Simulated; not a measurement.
# BePd (Pm-3m): reference runs

Aim: a first look at BePd with PBEsol, on the cell as given and on a disturbed one.

Everything below comes from runs of the program. Logs are shortened: lines on timing, memory, paths and dates and some standing lists are left out, and cuts for length are marked.

**1. The structure**

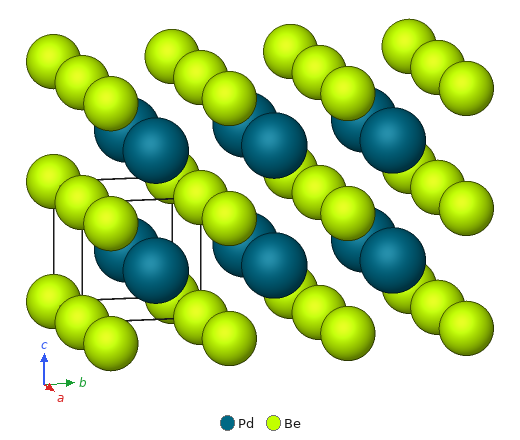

The structure, seen slightly off an axis (palladium blue, beryllium green).

**2. Single point, PBEsol**

Input file input.yaml:

```yaml
crystal:
  lattice:
    - [2.813, 0.0, 0.0]
    - [0.0, 2.813, 0.0]
    - [0.0, 0.0, 2.813]
  atoms:
    - { symbol: Pd, position: [0.5, 0.5, 0.5] }
    - { symbol: Be, position: [0.0, 0.0, 0.0] }
kpoints:
  mp_grid: { grid: [9, 9, 9] }
scf:
  occupations: { method: fermi_dirac, width: 0.05 }
hamiltonian:
  xc: pbesol
  pseudopotentials: { kind: all_electron, lapw: { basis_error: 0.001 } }
output:
  forces: true
  stress: true
  eigenvalues: true
  populations: true
```

Potentials or basis: all-electron LAPW, scalar-relativistic.

Started as:

```sh
dft run input.yaml --threads 1 --pin off --max-ram 3072MiB --backend cpu --events-out ev --progress --plain --runs-dir out
```

Log:

```text
Warning: RAYON_NUM_THREADS=1 ignored (pool sized by the plan → 1); use --threads N
Pd: projections on atomic orbitals take those of the free atom 1s2 2s2 2p6 3s2 3p6 3d10 4s2 4p6 4d10, of charge +0.00 (hamiltonian.pseudopotentials.projection_atoms)
Be: projections on atomic orbitals take those of the free atom 1s2 2s2, of charge +0.00 (hamiltonian.pseudopotentials.projection_atoms)
LAPW: plane waves up to 8.162 Å⁻¹, error target 1.0e-3 eV per atom; small_component_spin mean_spin; Be in spheres of 1.030 Å, 4 of its electrons in bands, Dirac shells []; Pd in spheres of 1.406 Å, 28 of its electrons in bands, Dirac shells [] (how accurate: hamiltonian.pseudopotentials.lapw.basis_error, Limitations)
Engine: dft, x86_64-unknown-linux-gnu
Pseudopotentials: kind: all_electron
Pseudopotential: Pd, LAPW, valence charge 28, lapw/all_electron/scalar/gaussian/Pd, Koelling and Harmon's equation, gaussian nucleus
Pseudopotential: Be, LAPW, valence charge 4, lapw/all_electron/scalar/gaussian/Be, Koelling and Harmon's equation, gaussian nucleus
Functional definition: PBEsol
  exchange = pbesol_x
  correlation = pbesol_c
Crystal: 2 atoms, lattice volume = 22.259 Å³
Basis set: ecut = 253.78810181773315 eV, 203 PW (Γ), exchange–correlation at level 2
Bands: 20, of which v1, the nominal top of the filled ones, is band 16 counted from 1 (15 counted from 0)
Symmetry: 48 space group operations
Space group: Pm-3m (ITA 221), of the structure as read, at distance tolerance 2.8e-5 Å
k-points: 35 of 729
Non-local potential: Pd, projectors of the file, none
Non-local potential: Be, projectors of the file, none
Initial density: superposition of atomic densities (chi_scale 0.1, normalization cell, long waves kept (reshape's long-wave potential 0.00 eV rms))
Initial wavefunctions: plane waves of lowest kinetic energy (no species holds an atomic orbital)
Functional: x = pbesol(κ = 0.804, μ = 0.12345679012345678), c = pbesol(β = 0.046)
iter 1 solved again at ethr=9.05e-3 eV; its pass at ethr=1.00e-1 eV (dr2=2.90e0 eV) is discarded
SCF iter   1: F=—  HF=-137644.527210 eV  |F-HF|=—  |Δ(HF+E_count)|=         —  Δρ=9.83e-2  dr2=2.90e0  ethr=9.05e-3  ⟨swp⟩=2.0  Hψ=4479  notcnv=0
preconditioner: auto → none  [metal: Δε(μ)=0.099 eV  Ē_g=9.648 eV  σ=0.050 eV  W_gap=0.45  n_scr=6 (ndim 8)  ℏωp=27.3 eV  f_vac=0.000  D(μ)=0.57/eV (n_scr^D=0)  sad-step TF]
SCF iter   2: F=—  HF=-137643.217202 eV  |F-HF|=—  |Δ(HF+E_count)|=    1.31e0  Δρ=3.68e-2  dr2=3.32e-1  ethr=9.05e-3  ⟨swp⟩=3.0  Hψ=2018  notcnv=0
iter 3 solved again at ethr=2.93e-5 eV; its pass at ethr=1.04e-3 eV (dr2=9.38e-3 eV) is discarded
SCF iter   3: F=—  HF=-137641.261572 eV  |F-HF|=—  |Δ(HF+E_count)|=    1.96e0  Δρ=6.53e-3  dr2=9.41e-3  ethr=2.93e-5  ⟨swp⟩=2.0  Hψ=3582  notcnv=0
SCF iter   4: F=—  HF=-137641.243567 eV  |F-HF|=—  |Δ(HF+E_count)|=         —  Δρ=2.57e-3  dr2=1.29e-3  ethr=2.93e-5  ⟨swp⟩=2.0  Hψ=1939  notcnv=0
the basis was enlarged: its passes take 112.6 KiB over the memory plan, 1 of 1 planned eigensolver slots
SCF iter   5: F=—  HF=-137641.242868 eV  |F-HF|=—  |Δ(HF+E_count)|=   6.99e-4  Δρ=6.64e-4  dr2=1.47e-4  ethr=4.02e-6  ⟨swp⟩=2.0  Hψ=1940  notcnv=0
SCF iter   6: F=—  HF=-137641.242785 eV  |F-HF|=—  |Δ(HF+E_count)|=   8.34e-5  Δρ=2.21e-4  dr2=1.67e-5  ethr=4.61e-7  ⟨swp⟩=2.0  Hψ=1938  notcnv=0
SCF iter   7: F=—  HF=-137641.242777 eV  |F-HF|=—  |Δ(HF+E_count)|=   7.85e-6  Δρ=1.08e-5  dr2=3.59e-8  ethr=5.21e-8  ⟨swp⟩=2.0  Hψ=1939  notcnv=0
SCF iter   8: F=-137641.242777 eV  HF=-137641.242777 eV  |F-HF|=2.15e-9  |Δ(HF+E_count)|=   5.54e-8  Δρ=1.36e-6  dr2=5.84e-10  ethr=1.12e-10  ⟨swp⟩=2.7  Hψ=2009  notcnv=0
SCF 1 converged in 8 iterations: F = -137641.242777 eV  dr2 = 5.84e-10
SCF converged after 8 iterations
Free energy (F): -137641.242777 eV
Harris-Foulkes:  -137641.242777 eV  (|F-HF|=2.15e-9)
Internal energy: -137641.235574 eV  (E = F + TS)
E sigma→0 (E₀):  -137641.239175 eV
Entropy (-TS):   -0.007203 eV (-3.602 meV/atom)
Fermi energy:    18.188348 eV
--- Per-component energies (eV) ---
  E_band       = -3405.330855
  E_kinetic    = 143612.797014
  E_xc         = -3932.529793
  E_electrostatic = -277321.502794  (all electrons and nuclei)
  E_smearing   = -0.007203  (= −TS)
  E_closure    = 0.000000  (closes the sum)
  E_atoms      = -137631.570172  (free atoms, spherical and without spin; not in F)
  Σ components = -137641.242777   (vs F -137641.242777, Δ=0.00e0)
  Basis errors (estimates in eV, not in F): energy 1.6e-4 per atom: plane waves 1.1e-4 (8.3e-5 summed), levels above the bands 8.4e-67, relativity 1.3e-8, radial functions 4.8e-5, core shells 2.7e-8; eigenvalues (radial functions only) 4.5e-6; not estimated: angular momenta, meshes, grids; target (lapw.basis_error) 1.0e-3; muffin-tin radii Be 1.030 Å, Pd 1.406 Å
--- Forces (eV/Å), atoms counted from 1 ---
  atom   1  Pd     0.00000000     0.00000000    -0.00000000
  atom   2  Be    -0.00000000     0.00000000     0.00000000
  max |Σ_I F_I| component: 5.53e-31 eV/Å
--- Stress (GPa, compression-positive) ---
       -3.103814       0.000000      -0.000000
        0.000000      -3.103814       0.000000
       -0.000000       0.000000      -3.103814
  P = ⅓ Tr σ = -3.1038 GPa (-31.038 kbar)
--- Band table (eV; the first three rows and the last of 35) ---
  k-point 0: bands = ["-307.6065", "-307.6065", "-307.5925", "-307.5925", "-307.5925", "-81.6689", "-67.2374", "-32.9007", "-32.9007", "-32.9007", "8.4060", "12.4872", "12.4872", "15.7704", "15.7704", "15.7704", "23.4719", "23.4719", "23.4719", "32.3495"]
  k-point 1: bands = ["-307.6065", "-307.6065", "-307.5925", "-307.5925", "-307.5925", "-81.6688", "-67.2358", "-32.9220", "-32.8989", "-32.8989", "8.6419", "12.5408", "12.6093", "15.5426", "15.5426", "15.7868", "22.6108", "23.9167", "23.9167", "31.9552"]
  k-point 2: bands = ["-307.6065", "-307.6065", "-307.5925", "-307.5925", "-307.5925", "-81.6687", "-67.2317", "-32.9757", "-32.8943", "-32.8943", "9.2935", "12.6799", "12.9237", "15.0351", "15.0351", "15.8287", "20.8659", "25.0736", "25.0736", "31.0349"]
  k-point 34: bands = ["-307.6065", "-307.6065", "-307.5925", "-307.5925", "-307.5925", "-81.6677", "-67.1973", "-33.0386", "-33.0381", "-33.0381", "11.7175", "11.8090", "11.8090", "16.6511", "16.6511", "21.6152", "23.0434", "23.2465", "23.2465", "25.6712"]
--- Löwdin populations: 2 sites ---
  site symbol       q [e]
     0     Pd     45.6032
     1     Be      3.3997
  spilling = 0.019941 (of n_electrons = 50.000000)
```

Run time: 5.8 s. Hardware: 1 thread of AMD EPYC 7R13 (Zen 3), shared host; peak memory 0.31 GiB.

Results:

```
Free energy            : -137641.2428 eV
Pressure               : -3.1 GPa
Band gap on the k mesh : none (metal or under the smearing width)
```

**3. Single point, PBEsol (atoms moved at random, drawn with an rms of 0.05 Å)**

Edit input.yaml of step 2 so:

```diff
@@ -6,4 +6,4 @@
   atoms:
-    - { symbol: Pd, position: [0.5, 0.5, 0.5] }
-    - { symbol: Be, position: [0.0, 0.0, 0.0] }
+    - { symbol: Pd, position: [0.500009, 0.503746, 0.510827] }
+    - { symbol: Be, position: [0.019632, 0.010328, 0.001557] }
 kpoints:
```

Potentials or basis: all-electron LAPW, scalar-relativistic.

Started as:

```sh
dft run input.yaml --threads 1 --pin off --max-ram 3072MiB --backend cpu --events-out ev --progress --plain --runs-dir out
```

Log:

```text
Warning: RAYON_NUM_THREADS=1 ignored (pool sized by the plan → 1); use --threads N
Pd: projections on atomic orbitals take those of the free atom 1s2 2s2 2p6 3s2 3p6 3d10 4s2 4p6 4d10, of charge +0.00 (hamiltonian.pseudopotentials.projection_atoms)
Be: projections on atomic orbitals take those of the free atom 1s2 2s2, of charge +0.00 (hamiltonian.pseudopotentials.projection_atoms)
LAPW: plane waves up to 8.162 Å⁻¹, error target 1.0e-3 eV per atom; small_component_spin mean_spin; Be in spheres of 0.972 Å, 4 of its electrons in bands, Dirac shells []; Pd in spheres of 1.406 Å, 28 of its electrons in bands, Dirac shells [] (how accurate: hamiltonian.pseudopotentials.lapw.basis_error, Limitations)
[... 7 set-up lines as earlier in the session ...]
Crystal: 2 atoms, lattice volume = 22.259 Å³
Basis set: ecut = 253.7880974045109 eV, 203 PW (Γ), exchange–correlation at level 2
Bands: 20, of which v1, the nominal top of the filled ones, is band 16 counted from 1 (15 counted from 0)
Symmetry: 1 space group operations
Space group: P1 (ITA 1), of the structure as read, at distance tolerance 2.8e-5 Å
k-points: 365 of 729 (time reversal used)
[... 2 set-up lines as earlier in the session ...]
[... 22 lines left out ...]
Fermi energy:    18.188563 eV
--- Per-component energies (eV) ---
  E_band       = -3405.402094
  E_kinetic    = 143612.883295
  E_xc         = -3932.544610
  E_electrostatic = -277321.565563  (all electrons and nuclei)
  E_smearing   = -0.007228  (= −TS)
  E_closure    = 0.000000  (closes the sum)
  E_atoms      = -137631.570172  (free atoms, spherical and without spin; not in F)
  Σ components = -137641.234106   (vs F -137641.234106, Δ=0.00e0)
  Basis errors (estimates in eV, not in F): energy 2.2e-4 per atom: plane waves 1.7e-4 (8.7e-5 summed), levels above the bands 4.4e-67, relativity 1.4e-8, radial functions 4.7e-5, core shells 2.7e-8; eigenvalues (radial functions only) 3.0e-6; not estimated: angular momenta, meshes, grids; target (lapw.basis_error) 1.0e-3; muffin-tin radii Be 0.972 Å, Pd 1.406 Å
--- Forces (eV/Å), atoms counted from 1 ---
  atom   1  Pd     0.23254916     0.07886489    -0.11091502
  atom   2  Be    -0.23254690    -0.07886383     0.11091385
  max |Σ_I F_I| component: 2.26e-6 eV/Å
--- Stress (GPa, compression-positive) ---
       -3.021401       0.114653      -0.161269
        0.114653      -2.790042      -0.054655
       -0.161269      -0.054655      -2.819638
  P = ⅓ Tr σ = -2.8770 GPa (-28.770 kbar)
--- Band table (eV; the first three rows and the last of 365) ---
  k-point 0: bands = ["-307.6086", "-307.6084", "-307.5950", "-307.5943", "-307.5943", "-81.6648", "-67.2400", "-32.9047", "-32.9035", "-32.9025", "8.4071", "12.4802", "12.4817", "15.7609", "15.7662", "15.7680", "23.4774", "23.4800", "23.4985", "32.3146"]
  k-point 1: bands = ["-307.6086", "-307.6084", "-307.5950", "-307.5943", "-307.5943", "-81.6647", "-67.2384", "-32.9250", "-32.9023", "-32.9010", "8.6430", "12.5343", "12.6034", "15.5346", "15.5401", "15.7826", "22.6124", "23.9226", "23.9450", "31.9316"]
  k-point 2: bands = ["-307.6086", "-307.6084", "-307.5950", "-307.5943", "-307.5943", "-81.6646", "-67.2343", "-32.9787", "-32.8977", "-32.8964", "9.2946", "12.6741", "12.9184", "15.0275", "15.0349", "15.8246", "20.8666", "25.0782", "25.0902", "31.0185"]
  k-point 364: bands = ["-307.6086", "-307.6084", "-307.5950", "-307.5943", "-307.5943", "-81.6642", "-67.2233", "-33.0736", "-32.9081", "-32.9075", "11.4274", "12.7811", "13.2310", "13.9235", "15.2816", "15.5779", "18.3015", "26.4814", "27.1560", "30.3467"]
--- Löwdin populations: 2 sites ---
  site symbol       q [e]
     0     Pd     45.6033
     1     Be      3.4001
  spilling = 0.019932 (of n_electrons = 50.000000)
```

populations.tsv:

```text
# site	symbol	l	j	q
# orbitals = lowdin
# n_electrons = 50.000000
# spilling = 0.019932
# projection_atom_Pd: 1s2 2s2 2p6 3s2 3p6 3d10 4s2 4p6 4d10
# projection_atom_Be: 1s2 2s2
0	Pd	0_1S	-	2.000000
0	Pd	0_2S	-	1.999993
0	Pd	0_3S	-	1.999880
0	Pd	0_4S	-	1.997925
0	Pd	1_2P	-	6.000000
0	Pd	1_3P	-	5.999983
0	Pd	1_4P	-	5.997558
0	Pd	2_3D	-	9.999996
0	Pd	2_4D	-	9.607989
1	Be	0_1S	-	1.998179
1	Be	0_2S	-	1.401892
```

Wall time 1.7 min (1 thread of AMD EPYC 7R13 (Zen 3), shared host); peak memory 0.67 GiB.

What came out:

- Free energy: -137641.2341 eV
- Pressure: -2.9 GPa
- Largest force: 0.269 eV/Å
- Band gap on the k mesh: none (metal or under the smearing width)

Forces on the atoms (eV/Å):
```
Pd   0.233  0.079 -0.111
Be  -0.233 -0.079  0.111
```

Levels at points of the mesh, in eV from the Fermi level:
```csv
k point,band 12,band 13,band 14,band 15,band 16,band 17,band 18,band 19,band 20
"(0.00, 0.00, 0.00)",-5.71,-5.71,-2.43,-2.42,-2.42,5.29,5.29,5.31,14.13
```
